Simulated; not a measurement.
CsPbBr3

```
Cs Pb Br
1.0
     8.11449    0.00000    0.00000
     0.00000    8.11449    0.00000
     0.00000    0.00000   11.90814
Cs Pb Br
4 4 12
Direct
  0.00000 0.50000 0.25000
  0.50000 0.00000 0.75000
  0.50000 0.00000 0.25000
  0.00000 0.50000 0.75000
  0.00000 0.00000 0.00000
  0.50000 0.50000 0.50000
  0.00000 0.00000 0.50000
  0.50000 0.50000 0.00000
  0.00000 0.00000 0.25000
  0.50000 0.50000 0.75000
  0.00000 0.00000 0.75000
  0.50000 0.50000 0.25000
  0.18440 0.68440 0.00000
  0.68440 0.18440 0.50000
  0.81560 0.31560 0.00000
  0.31560 0.81560 0.50000
  0.31560 0.18440 0.00000
  0.81560 0.68440 0.50000
  0.18440 0.31560 0.50000
  0.68440 0.81560 0.00000
```

Space group I4/mcm; a cell that goes back to a database of computed crystals (as listed there, or changed since), not necessarily the ambient phase.

Computed with DFT PBEsol, scalar-relativistic, plane waves, PAW.

The density is the valence pseudo-density of a PAW calculation; it isn't the true density close to the nuclei.

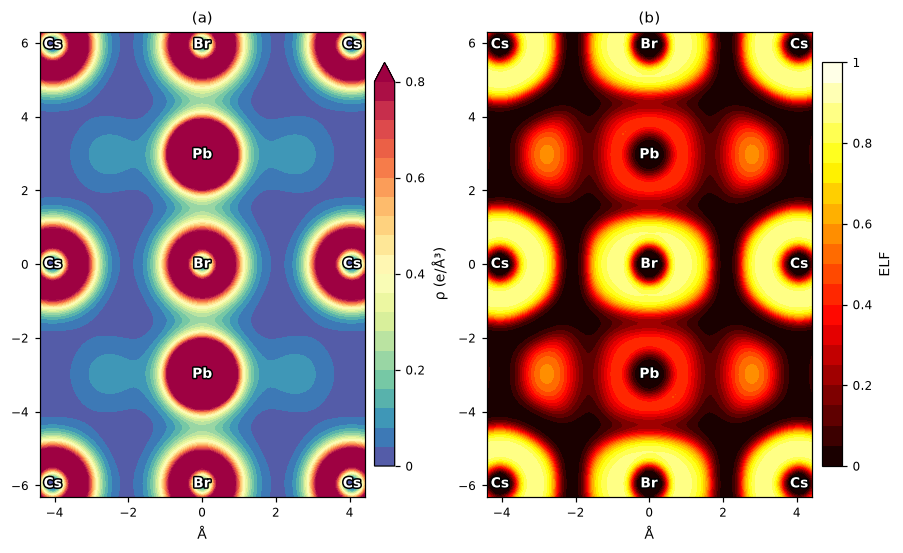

Figure 1. (a) valence charge density (pseudo); (b) ELF on the (010) plane of the conventional cell.

Q: What do the fields say about this system?

A: Atoms in the plane: Cs, Pb and Br.
Pb–Br (2.98 Å): ρ is about 0.23 e/Å³ halfway; the ELF is about 0.25 at the midpoint.
Cs–Br (4.06 Å): ρ at the midpoint is about 0.03 e/Å³; the ELF is about 0 at the midpoint; a closed-shell, largely ionic contact.
Between the atoms the lowest density in this plane is 0.02 e/Å³.
The features right at Cs lie inside the PAW spheres, where the map follows smoothed inner orbitals and isn't to be read closely.

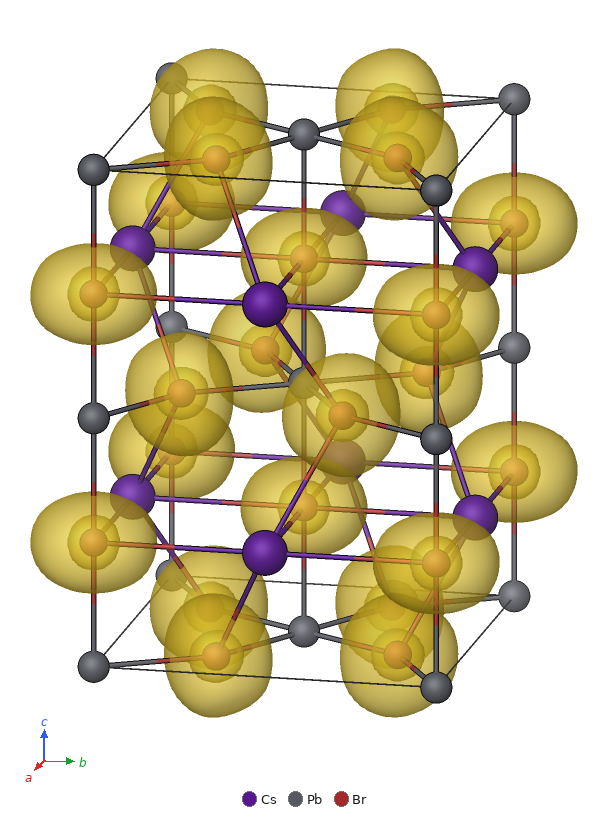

Figure 2. Isosurface of the ELF at 0.7 (yellow), seen slightly off an axis. Core shells and regions of very low density are left out. Sticks mark near contacts.

Q: Describe the localisation domains.

A: The ELF exceeds this value in twelve regions wrapped around Br (the valence shell of each), counted in one cell of 20 atoms. Any copies at cell faces, edges or corners count once.


Pb–Br (2.97 Å): the ELF is about 0.25 at the midpoint. Cs–Br (3.65 Å): the ELF is about 0.05 at the midpoint; a largely ionic contact.

Q: Does the calculation make it a metal, or give it a gap?

A: It is gapped, with a Kohn–Sham gap of 1.6 eV at the computed k-points (the band edges may lie off the mesh, which would make the gap smaller).

The PBEsol single point behind this (10 atoms in its input) took 25 s of wall time on 2 threads of Arm Neoverse V2, with a peak memory of 0.95 GiB. Launch command: `dft run input.yaml --threads 2 --pin off --max-ram 5120MiB --backend cpu --events-out ev --progress --plain --runs-dir out`. The host was shared with other jobs. The program was a development build.
